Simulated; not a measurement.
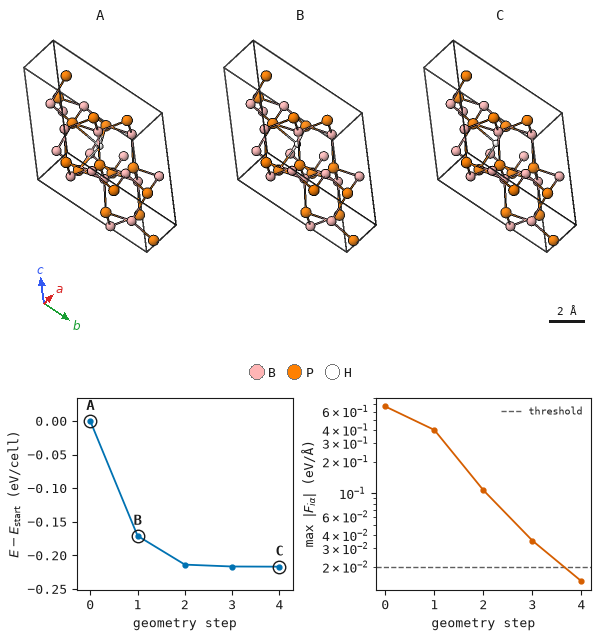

Frames of a relaxation of a defect cell of composition B16P16H (cell charge −1), marked on the history of the run. Style: ball-and-stick. Shown: the cell of the calculation (origin shifted), from a free direction.

Case: H interstitial, charge -1, atoms relaxed.

Computed with an electronic-structure code, DFT PBE, scalar-relativistic, plane waves, PAW. Set-up: plane-wave cutoff 420 eV; k-point mesh 2 × 2 × 2; occupations gaussian; smearing width 0.02 eV; mesh shifted by (0.5, 0.5, 0.5); no spin polarisation; atoms relaxed in a fixed cell; force threshold 0.02 eV/Å; at most 60 steps.

### What happens along the run?

The energy falls by 0.217 eV per cell of the calculation in 4 geometry steps. Largest force component: 0.67 eV/Å at the start, 0.015 eV/Å at the end. The largest move is that of the H atom, 0.32 Å along [−1 −2 1]. By element the largest moves are H 0.32 Å, P 0.07 Å, B 0.03 Å. The lattice vectors keep their values. Some distances before and after: H–P 2.229 → 1.961 Å, H–P 2.176 → 1.952 Å, H–P 2.066 → 1.952 Å, B–P 1.964 → 2.002 Å. Among the angles between lasting bonds that change: P–B–P 109.1° → 104.5°, P–B–P 109.1° → 104.7°, B–P–B 109.1° → 106.7°. Cost: 27 s on 4 threads of Arm Neoverse V2, on a shared host, peak memory 0.96 GiB. From step 0 to 1: the H atom moves most (0.20 Å), energy −0.171 eV per cell of the calculation. From step 1 to 4: the H atom moves most (0.12 Å), energy −45.8 meV per cell of the calculation.

Limits of the set-up: the periodic images lie only 7.7 Å apart, so the values are limited by the cell's size; the cell is charged, on a uniform background, and energies carry no finite-size correction.
